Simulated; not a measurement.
**Phonon calculation, with input and output: AlCu₃ (part 1 of 2)**

The run: phonon calculation of AlCu₃ (8 atoms in the cell). Method and program: DFT PBEsol, scalar-relativistic, plane waves, PAW, no spin polarisation.

The structure derives from a Materials Project entry. It belongs to a series of runs on one base structure; here: phonon dispersion, density of states and thermodynamics. Figures and captions count atoms from 1; the log counts them from 0 in places.

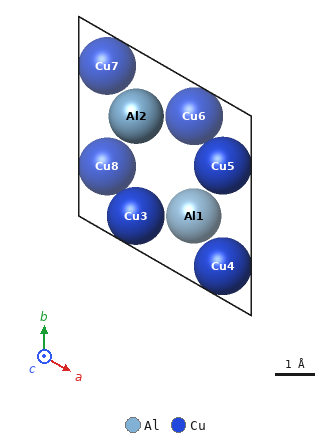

Fig. 1: The structure (spheres-only view of the cell of the calculation, along the c axis; atoms are numbered from 1 in the order of the input). An atom can appear more than once, as a periodic image.

### Key numbers

| quantity | value |
| --- | --- |
| outcome | converged |
| space group (tolerance 0.01 Å) | P6₃/mmc (194) |
| electrons treated | 120 |
| free energy | −40583.4305 eV |
| Fermi energy | 15.427 eV |
| gap on the k-point mesh | none (metallic) |
| hardware | 4 threads of Arm Neoverse V2, 24 GiB of memory available, shared host |
| wall time | 58 min (CPU time 3.8 h) |
| peak memory | 8.2 GiB |

Results are sensitive to the k-point mesh. Notes on the run: the eigensolver left some states unconverged.

### Input
```yaml
crystal:
  lattice:
    - [5.14460007, 0.0, 0.0]
    - [-2.572300035, 4.4553543529, 0.0]
    - [0.0, 0.0, 4.1761331336]
  atoms:
    - { symbol: Al, position: [0.6666666667, 0.3333333333, 0.25] }
    - { symbol: Al, position: [0.3333333333, 0.6666666667, 0.75] }
    - { symbol: Cu, position: [0.3305652769, 0.1652826384, 0.75] }
    - { symbol: Cu, position: [0.8347173616, 0.1652826384, 0.75] }
    - { symbol: Cu, position: [0.8347173616, 0.6694347231, 0.75] }
    - { symbol: Cu, position: [0.6694347231, 0.8347173616, 0.25] }
    - { symbol: Cu, position: [0.1652826384, 0.8347173616, 0.25] }
    - { symbol: Cu, position: [0.1652826384, 0.3305652769, 0.25] }
basis:
  ecutwfc: 420
kpoints:
  mp_grid: { grid: [12, 12, 8] }
hamiltonian:
  xc: pbesol
scf:
  occupations: { method: fermi_dirac, width: 0.15 }
output:
  eigenvalues: true
phonons:
  method: dfpt
  eigenvectors: true
  qmesh: [2, 2, 4]
  temperatures: { t_max: 1000, t_step: 100 }
  qpath:
    path:
      - [[0.0, 0.0, 0.0], [0.5, 0.0, 0.0], [0.33333333, 0.33333333, 0.0], [0.0, 0.0, 0.0], [0.0, 0.0, 0.5], [0.5, 0.0, 0.5], [0.33333333, 0.33333333, 0.5], [0.0, 0.0, 0.5]]
      - [[0.5, 0.0, 0.5], [0.5, 0.0, 0.0]]
      - [[0.33333333, 0.33333333, 0.5], [0.33333333, 0.33333333, 0.0]]
    npoints: 8
```

Command:
```bash
dft run input.yaml --threads 4 --pin off --max-ram 12288MiB --backend cpu --events-out ev --progress --plain --runs-dir out
```

### Output
```
Warning: phonons: the dynamical matrix that this run interpolates holds no multipole term above the dipole-dipole one, and a site of this crystal is no centre of inversion, so its interpolated transverse optical and acoustic branches and sound speeds can stay off near Gamma, and the density of states and the thermodynamics with them. What a run solves at a wave vector of phonons.qpoints, Gamma apart, where the deck admits one, is free of this, and under fd what a larger phonons.supercell samples
band count auto-derived: 73 (N_el = 120.0; filled up to band 60; 72 by the electrons, moments and atoms)
Engine: dft, aarch64-unknown-linux-gnu
Pseudopotentials: kind: paw
Pseudopotential: Al, paw, valence charge 3, recommended cutoff 420 eV (normal), Al.paw
Pseudopotential: Cu, paw, valence charge 19, recommended cutoff 420 eV (normal), Cu.paw
Functional definition: PBEsol
  exchange = pbesol_x
  correlation = pbesol_c
Crystal: 8 atoms, lattice volume = 95.721 Å³
Basis set: ecut = 420 eV, 1867 PW (Γ), exchange–correlation on 72×72×60 points (8 copies of the dense FFT grid, shifted against one another)
Bands: 73, of which v1, the nominal top of the filled ones, is band 60 counted from 1 (59 counted from 0)
Symmetry: 24 space group operations
k-points: 95 of 1152
Non-local potential: Al, projectors of the file, l = 0: 2, l = 1: 2, l = 2: 1
Non-local potential: Cu, projectors of the file, l = 0: 3, l = 1: 2, l = 2: 3, l = 3: 1
PAW form: soft (Blöchl's): semilocal exchange-correlation on the pseudo side does not see the compensation charge
PAW frozen core: Al, regenerated for the run's functional, and the local potential with it (the file was generated under x = pbe(κ = 0.804, μ = 0.2195149727645171), c = pbe(β = 0.06672455060314922))
PAW frozen core: Cu, regenerated for the run's functional, and the local potential with it (the file was generated under x = pbe(κ = 0.804, μ = 0.2195149727645171), c = pbe(β = 0.06672455060314922))
PAW one-centre angular grid: Al, 110 points (default); XC on 64 Gauss nodes
PAW one-centre angular grid: Cu, 590 points (default); XC on 64 Gauss nodes
Initial density: superposition of atomic densities (neutral atoms: chi_scale 0, normalization atom), corrected by the library's trained network
Initial wavefunctions: pseudopotential atomic-orbital guess
Functional: x = pbesol(κ = 0.804, μ = 0.12345679012345678), c = pbesol(β = 0.046)
SCF iter   1: F=—  HF=-40583.459025 eV  |F-HF|=—  |Δ(HF+E_count)|=         —  Δρ=1.56e-2  dr2=1.18e-1  ethr=1.77e-3  ⟨swp⟩=5.3  Hψ=25192  notcnv=0  defer=53
preconditioner: auto → Kerker (q_TF=auto, 2.833 Å⁻¹)  [metal: Δε(μ)=0.007 eV  Ē_g=9.165 eV  σ=0.150 eV  W_gap=0.01  n_scr=32 (ndim 8)  ℏωp=32.2 eV  f_vac=0.000  D(μ)=2.54/eV (n_scr^D=20)]
SCF iter   2: F=—  HF=-40583.432335 eV  |F-HF|=—  |Δ(HF+E_count)|=   2.67e-2  Δρ=1.45e-3  dr2=1.53e-3  ethr=9.82e-5  ⟨swp⟩=2.0  Hψ=11684  notcnv=0  defer=113
SCF iter   3: F=—  HF=-40583.431141 eV  |F-HF|=—  |Δ(HF+E_count)|=   1.19e-3  Δρ=1.69e-3  dr2=1.74e-3  ethr=1.27e-6  ⟨swp⟩=2.0  Hψ=11759  notcnv=0  defer=113
SCF iter   4: F=—  HF=-40583.430591 eV  |F-HF|=—  |Δ(HF+E_count)|=   5.50e-4  Δρ=5.25e-4  dr2=2.23e-4  ethr=1.27e-6  ⟨swp⟩=2.6  Hψ=9793  notcnv=0  defer=113
SCF iter   5: F=—  HF=-40583.430535 eV  |F-HF|=—  |Δ(HF+E_count)|=   5.57e-5  Δρ=1.36e-4  dr2=2.88e-5  ethr=1.86e-7  ⟨swp⟩=2.1  Hψ=9274  notcnv=0  defer=113
SCF iter   6: F=—  HF=-40583.430527 eV  |F-HF|=—  |Δ(HF+E_count)|=   7.99e-6  Δρ=2.87e-5  dr2=1.77e-6  ethr=2.40e-8  ⟨swp⟩=2.0  Hψ=10030  notcnv=0  defer=113
SCF iter   7: F=—  HF=-40583.430525 eV  |F-HF|=—  |Δ(HF+E_count)|=   2.06e-6  Δρ=5.48e-6  dr2=3.31e-8  ethr=1.47e-9  ⟨swp⟩=2.0  Hψ=10171  notcnv=0  defer=113
SCF iter   8: F=—  HF=-40583.430525 eV  |F-HF|=—  |Δ(HF+E_count)|=   1.22e-8  Δρ=1.20e-6  dr2=1.10e-9  ethr=2.76e-11  ⟨swp⟩=2.0  Hψ=10191  notcnv=0  defer=113
SCF iter   9: F=—  HF=-40583.430525 eV  |F-HF|=—  |Δ(HF+E_count)|=  2.91e-10  Δρ=2.17e-7  dr2=3.08e-11  ethr=1.00e-12  ⟨swp⟩=1.7  Hψ=7520  notcnv=0  defer=113
SCF iter  10: F=-40583.430525 eV  HF=-40583.430525 eV  |F-HF|=7.28e-12  |Δ(HF+E_count)|=  1.46e-11  Δρ=3.33e-8  dr2=8.44e-13  ethr=1.00e-12  ⟨swp⟩=9.4  Hψ=33396  notcnv=0
SCF 1 converged in 10 iterations: F = -40583.430525 eV  dr2 = 8.44e-13
  greatest PAW one-centre occupation: 1.000 electrons in one spin orbital (limit 2), on the Cu atom at site 7 (counted from 0), in its partial waves of l = 0
Initial density: read from a saved state, or passed on in memory by an earlier SCF of this step, an earlier step, the calling program or the single point that the run made first
iter 1 solved again at ethr=2.66e-8 eV; its pass at ethr=3.10e-3 eV (dr2=3.19e-5 eV) is discarded
SCF iter   1: F=—  HF=-40583.430530 eV  |F-HF|=—  |Δ(HF+E_count)|=         —  Δρ=7.43e-8  dr2=3.63e-12  ethr=2.66e-8  ⟨swp⟩=3.0  Hψ=42286  notcnv=0
eigensolver tolerance schedule: the retry pair's looser diagonalisation over-reported the residual by 8804594.35 of it (diagonalisation noise at an unbounded share of the residual, at the tolerance the schedule requests for it); recorded, not acted on — ethr = c·dr2/N_el stays at c = 1.0e-1
preconditioner: auto → Kerker (q_TF=auto, 2.833 Å⁻¹)  [metal: Δε(μ)=0.004 eV  Ē_g=9.228 eV  σ=0.150 eV  W_gap=0.01  n_scr=32 (ndim 8)  ℏωp=32.2 eV  f_vac=0.001  D(μ)=2.51/eV (n_scr^D=20)]
SCF iter   2: F=—  HF=-40583.430525 eV  |F-HF|=—  |Δ(HF+E_count)|=   4.40e-6  Δρ=5.03e-8  dr2=2.01e-12  ethr=1.00e-12  ⟨swp⟩=3.0  Hψ=16851  notcnv=0
iter 3 did not close the SCF: its close was put off for the readings that it lacked (scf_convergence_deferred on its scf_iter line)
SCF iter   3: F=-40583.430525 eV  HF=-40583.430525 eV  |F-HF|=1.46e-11  |Δ(HF+E_count)|=  7.28e-12  Δρ=3.18e-8  dr2=9.25e-13  ethr=1.00e-12  ⟨swp⟩=1.0  Hψ=6935  notcnv=0
iter 4 did not close the SCF: its close was put off for the readings that it lacked (scf_convergence_deferred on its scf_iter line)
SCF iter   4: F=-40583.430525 eV  HF=-40583.430525 eV  |F-HF|=0.00e0  |Δ(HF+E_count)|=  7.28e-12  Δρ=1.46e-8  dr2=1.75e-13  ethr=1.00e-12  ⟨swp⟩=1.0  Hψ=6935  notcnv=0
iter 5 did not close the SCF: its close was put off for the readings that it lacked (scf_convergence_deferred on its scf_iter line)
SCF iter   5: F=-40583.430525 eV  HF=-40583.430525 eV  |F-HF|=7.28e-12  |Δ(HF+E_count)|=  1.46e-11  Δρ=4.67e-9  dr2=2.16e-14  ethr=1.00e-12  ⟨swp⟩=1.0  Hψ=6935  notcnv=0
iter 6 did not close the SCF: its close was put off for the readings that it lacked (scf_convergence_deferred on its scf_iter line)
SCF iter   6: F=-40583.430525 eV  HF=-40583.430525 eV  |F-HF|=7.28e-12  |Δ(HF+E_count)|=  1.46e-11  Δρ=1.17e-9  dr2=1.04e-15  ethr=1.00e-12  ⟨swp⟩=1.0  Hψ=6935  notcnv=0
SCF iter   7: F=-40583.430525 eV  HF=-40583.430525 eV  |F-HF|=7.28e-12  |Δ(HF+E_count)|=    0.00e0  Δρ=4.65e-10  dr2=2.01e-16  ethr=1.00e-12  ⟨swp⟩=1.1  Hψ=14384  notcnv=0
SCF 2 converged in 7 iterations: F = -40583.430525 eV  dr2 = 2.01e-16
phonons: the bands overlap, so this run is a metal and interpolates without the dipole-dipole term. If the crystal is really an insulator or semiconductor, its LO-TO splitting is missing
NSCF: frozen V_eff on 95 k-points
WARN: eigensolver did not converge (k=3): 1 band(s) unlocked after 20 sweeps at ethr=2.77e-12 eV (storage-precision floor; scheduled 1.00e-12 eV) (lowest unlocked band 72, counted from 0; max residual 6.62e-6 eV among the unlocked bands, 6.62e-6 eV over every band; other slots of this pass that fall short are told together in one closing line; warning suppressed until the next SCF loop or pass starts)
WARN: eigensolver did not converge in 5 slots of this pass, the one above among them; of largest residual over every band (k=38): 1 band(s) unlocked (lowest unlocked band 72, counted from 0; max residual 2.04e-5 eV among the unlocked bands, 2.04e-5 eV over every band); of lowest unlocked band (k=3): band 72
NSCF: frozen V_eff on 370 k-points
DFPT response loops at q = (0, 0, 0) (fractional): preconditioner auto → Kerker (q_TF=auto, 2.833 Å⁻¹) (partly filled bands, converged f_vac=0.001); β = 1.00, the filter's whole step (`scf.mixing.beta` (0.50) is not read by the response loops under this deck's `scf.mixing.preconditioner`; to damp them name `kerker` or `kerker_dos`, under which they read `scf.mixing.beta`, and type it under 1.00, their step now; both keys bind the ground state too); Broyden in place of MSR1
NSCF: frozen V_eff on 1184 k-points
DFPT response loops at q = (0, 0, 0.25) (fractional): mixed as the last ones told, above
NSCF: frozen V_eff on 740 k-points
DFPT response loops at q = (0, 0, -0.5) (fractional): mixed as the last ones told, above
NSCF: frozen V_eff on 740 k-points
DFPT response loops at q = (0, -0.5, 0) (fractional): mixed as the last ones told, above
NSCF: frozen V_eff on 1184 k-points
DFPT response loops at q = (0, -0.5, 0.25) (fractional): mixed as the last ones told, above
NSCF: frozen V_eff on 740 k-points
DFPT response loops at q = (0, -0.5, -0.5) (fractional): mixed as the last ones told, above
SCF converged after 10 iterations
Free energy (F): -40583.430525 eV
Harris-Foulkes:  -40583.430525 eV  (|F-HF|=7.28e-12)
Internal energy: -40583.247314 eV  (E = F + TS)
E sigma→0 (E₀):  -40583.338920 eV
Entropy (-TS):   -0.183211 eV (-22.901 meV/atom)
Fermi energy:    15.426527 eV
--- Per-component energies (eV) ---
  E_band       = -2304.491295
  E_kinetic    = 1852.910980
  E_local      = -27940.515127  (includes V_loc(G=0)·N_el)
  E_nonlocal   = 2358.687320
  E_hartree    = 12434.699797
  E_xc         = -618.522612
  E_vxc        = -758.025301  (∫ρ·V_xc dr)
  E_paw        = -10658.232962  (= ΣΔE_a)
  E_vpaw       = -2686.950320  (= ΣTr[D̂ρ^β])
  E_aug_tail   = 0.001531  (compensation charges beyond the density's cutoff)
  E_ewald      = -18013.551732
  E_core_change = 1.275491  (= ΣΔE_core)
  E_smearing   = -0.183211  (= −TS)
  E_closure    = -0.000000  (closes the sum)
  Σ components = -40583.430525   (vs F -40583.430525, Δ=0.00e0)
--- Band table (eV; the first three rows and the last of 95) ---
```
